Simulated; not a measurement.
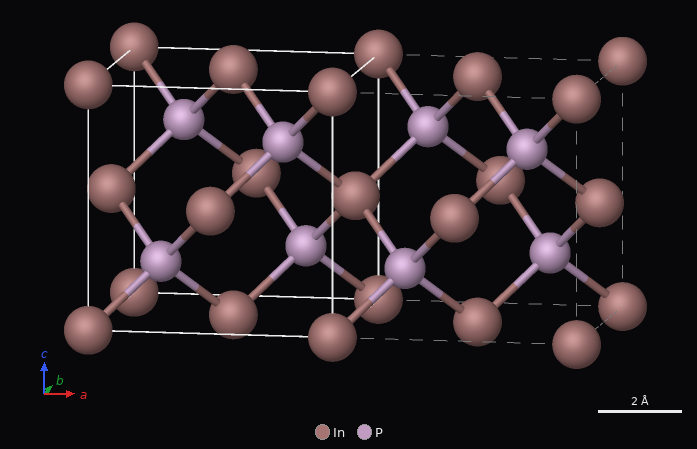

Structure drawing (ball-and-stick), viewed slightly off an axis. The structure is repeated 2×1×1 times; solid lines mark one conventional unit cell.

InP, space group F-43m (No. 216), a = 5.99 Å, b = 5.99 Å, c = 5.99 Å, α = 90.00°, β = 90.00°, γ = 90.00°.

All computed values are from DFT PBE, scalar-relativistic, plane waves, PAW. Settings: plane-wave cutoff 420 eV, k-points about 0.18 Å⁻¹ apart, no spin polarisation.

Question: Is the electronic structure metallic or gapped?

Answer: A semiconductor at this level, with a gap of 0.35 eV on the k-mesh (the true edges may lie between mesh points, so the gap can be somewhat smaller).

The model was built from a structure as deposited in the Crystallography Open Database. It was relaxed with DFT PBE, scalar-relativistic, plane waves, PAW under a constraint or pressure on the cell, so some stress remains.

Run time: the PBE cell relaxation behind this (2 atoms in its input) took 17 s of wall time on one thread of Intel Xeon Platinum 8488C (Sapphire Rapids), with a peak memory of 0.4 GiB. The host was shared, and the program was a development build.
